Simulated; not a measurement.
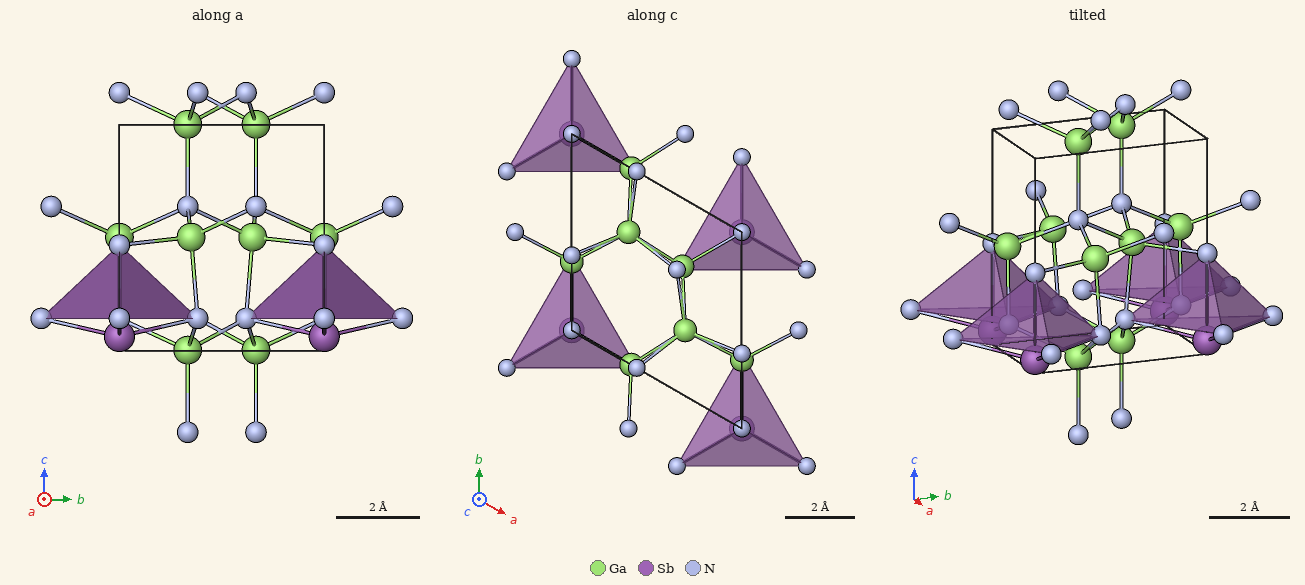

Polyhedral representation of a periodic structure, projected along the a axis, along the c axis and slightly off an axis. The conventional unit cell is drawn as a box. Some atoms of the next cells are drawn as well.

- Chemical formula Ga5SbN6.
- Its lattice is primitive hexagonal, its space group P31m (No. 157).
- Atoms per cell: 12 (5 Ga, 1 Sb, 6 N).
- Around each Ga lie four N in a distorted tetrahedral arrangement at about 1.9 to 2.0 Å. About every Sb there are four N at about 2.2 Å. N takes three kinds of site: 3c with three Ga and one Sb in a distorted tetrahedral arrangement (about 2.0 Å to Ga, 2.2 Å to Sb); 2b with four Ga in a tetrahedral arrangement at about 2.0 Å; 1a with three Ga and one Sb (about 2.0 Å to Ga, 2.2 Å to Sb).
- The bonds build a three-dimensional framework.

It goes back to a structure listed in the Materials Project, with elements exchanged, so it need not be a known form of the compound. Earlier steps of the study, as a rule a relaxation of our own, may have changed the cell and positions, so they can lie some per cent off the listed ones. An electronic-structure calculation with the program was run on it.

The run behind this (12 atoms in its input, 2 SCF iterations) took 37 s on 2 threads of Intel Xeon 6975P-C (Granite Rapids), with a peak memory of 0.65 GiB. Command: `dft run input.yaml --threads 2 --pin off --max-ram 5120MiB --backend cpu --events-out ev --progress --plain --runs-dir out`. The host was shared with other jobs. The program was a development build.
